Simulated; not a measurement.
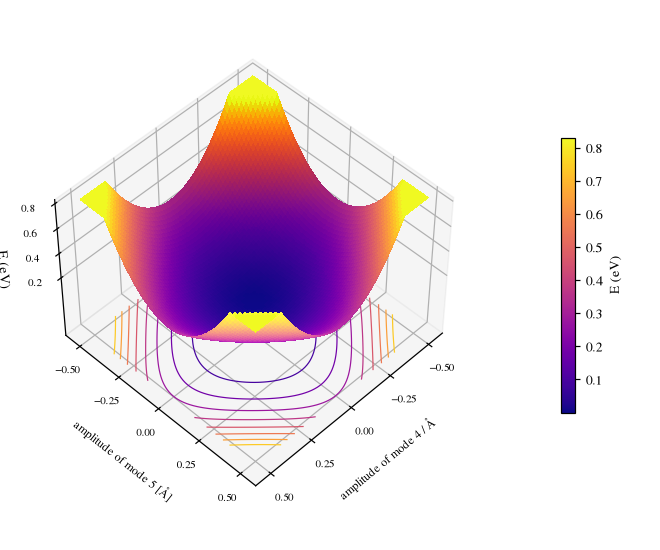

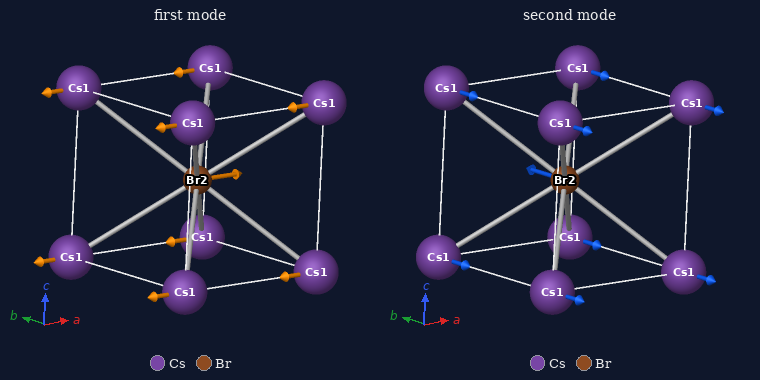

Energy landscape of CsBr (Pm-3m, No. 221; 2 atoms in the cell). The energy is mapped over two normal modes frozen in (zone-centre modes of the 2-atom cell of this scan). Coordinates scanned: (1) amplitude of mode 4 (69 cm⁻¹), largest displacement; (2) amplitude of mode 5 (69 cm⁻¹), largest displacement. Nothing is relaxed (the cell and all other modes fixed). The scan uses an 11 × 11 grid; 21 points were computed and 100 follow by symmetry. Points are written as (first, second). All energies are given in eV per cell relative to the lowest grid point. All numbers below come from DFT PBEsol, scalar-relativistic, plane waves, PAW. Settings: cutoff 420 eV, k-mesh 6×6×6, gaussian smearing 0.05 eV, no spin polarisation.

The picture shows a relief with its contours projected below, the highest walls cut off. Between grid points the surface is interpolated. The second picture is the structure at the lowest point

What does the map say about the system?

Answer. The lowest grid point is at (0.000 Å, 0.000 Å). No other kind of well shows on this grid. The highest grid point, (−0.516 Å, −0.516 Å), lies 1.31 eV above the lowest. The gap on the k-mesh is 4.5 eV at the lowest point and runs from 4.2 to 4.5 eV over the map.

The values on the grid:

| second ↓, first → | −0.516 | −0.413 | −0.310 | −0.206 | −0.103 | 0.000 | 0.103 | 0.206 | 0.310 | 0.413 | 0.516 |
| --- | --- | --- | --- | --- | --- | --- | --- | --- | --- | --- | --- |
| 0.516 | 1.31 | 0.96 | 0.68 | 0.48 | 0.36 | 0.32 | 0.36 | 0.48 | 0.68 | 0.96 | 1.31 |
| 0.413 | 0.96 | 0.68 | 0.47 | 0.32 | 0.23 | 0.20 | 0.23 | 0.32 | 0.47 | 0.68 | 0.96 |
| 0.310 | 0.68 | 0.47 | 0.31 | 0.20 | 0.13 | 0.11 | 0.13 | 0.20 | 0.31 | 0.47 | 0.68 |
| 0.206 | 0.48 | 0.32 | 0.20 | 0.12 | 0.07 | 0.05 | 0.07 | 0.12 | 0.20 | 0.32 | 0.48 |
| 0.103 | 0.36 | 0.23 | 0.13 | 0.07 | 0.03 | 0.01 | 0.03 | 0.07 | 0.13 | 0.23 | 0.36 |
| 0.000 | 0.32 | 0.20 | 0.11 | 0.05 | 0.01 | 0.00 | 0.01 | 0.05 | 0.11 | 0.20 | 0.32 |
| −0.103 | 0.36 | 0.23 | 0.13 | 0.07 | 0.03 | 0.01 | 0.03 | 0.07 | 0.13 | 0.23 | 0.36 |
| −0.206 | 0.48 | 0.32 | 0.20 | 0.12 | 0.07 | 0.05 | 0.07 | 0.12 | 0.20 | 0.32 | 0.48 |
| −0.310 | 0.68 | 0.47 | 0.31 | 0.20 | 0.13 | 0.11 | 0.13 | 0.20 | 0.31 | 0.47 | 0.68 |
| −0.413 | 0.96 | 0.68 | 0.47 | 0.32 | 0.23 | 0.20 | 0.23 | 0.32 | 0.47 | 0.68 | 0.96 |
| −0.516 | 1.31 | 0.96 | 0.68 | 0.48 | 0.36 | 0.32 | 0.36 | 0.48 | 0.68 | 0.96 | 1.31 |

The input of one point:

```yaml
crystal:
  lattice:
    - [4.2402089727, 0.0, 0.0]
    - [0.0, 4.2402089727, 0.0]
    - [0.0, 0.0, 4.2402089727]
  atoms:
    - { symbol: Cs, position: [0.0, 0.0, 0.0] }
    - { symbol: Br, position: [0.5, 0.5, 0.5] }
basis:
  ecutwfc: 420
kpoints:
  mp_grid: { grid: [6, 6, 6] }
hamiltonian:
  xc: pbesol
scf:
  occupations: { method: gaussian, width: 0.05 }
output:
  forces: true
  stress: true
  eigenvalues: true
```

Each point was launched as `dft run input.yaml --threads 1 --pin off --max-ram 2048MiB --backend cpu --events-out ev --progress --plain --runs-dir out`. Time for the 21 points that were run: 2.1 min on 1 thread of Arm Neoverse V2, on a shared host.
